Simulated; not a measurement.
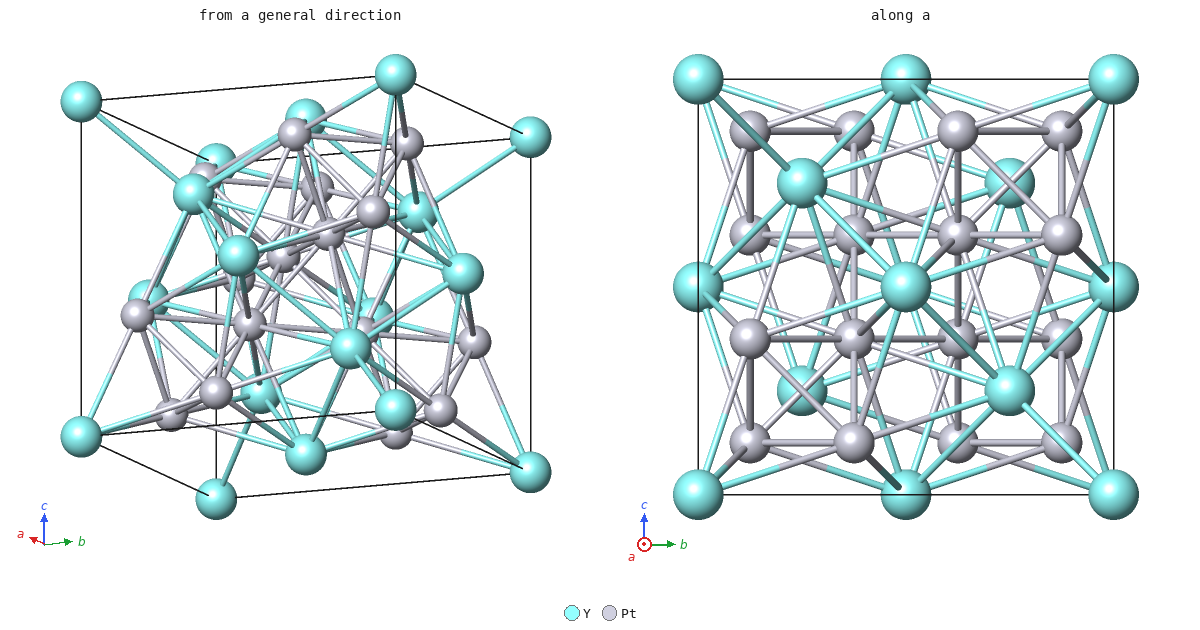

This ball-and-stick model is shown from a general direction and along the a axis. The parallelepiped is the conventional unit cell.

Cell parameters: a = 7.612 Å, b = 7.612 Å, c = 7.612 Å, α = 90.00°, β = 90.00°, γ = 90.00°.

Contacts drawn as bonds: Pt–Pt up to 3.01 Å, Pt–Y up to 3.53 Å, Y–Y up to 3.61 Å (cut-off distances).

> What is the formula unit?

YPt$_{2}$. The cell holds 8 Y, 16 Pt, counting shared atoms by their share.

> Which Bravais lattice does it have?

Face-centred cubic.

> Give the space group.

Fd-3m (No. 227), with Y on 8a and Pt on 16d.

> What structure family is shown?

Cubic Laves phase (C15, MgCu₂ type).

> Give the coordination environment of Pt.

Six Y and six Pt (about 3.2 Å to Y, 2.7 Å to Pt).

> How far does the bonding extend?

The bonds build a three-dimensional framework.

It goes back to a structure listed in the Materials Project. What is shown is the relaxed result from the program, DFT PBE+D3(BJ), scalar-relativistic, plane waves, PAW.

The PBE+D3(BJ) cell relaxation behind this (6 atoms in its input) took 46 s of wall time on one thread of Arm Neoverse V2, with a peak memory of 0.47 GiB. The host was shared with other jobs. The program was a development build.
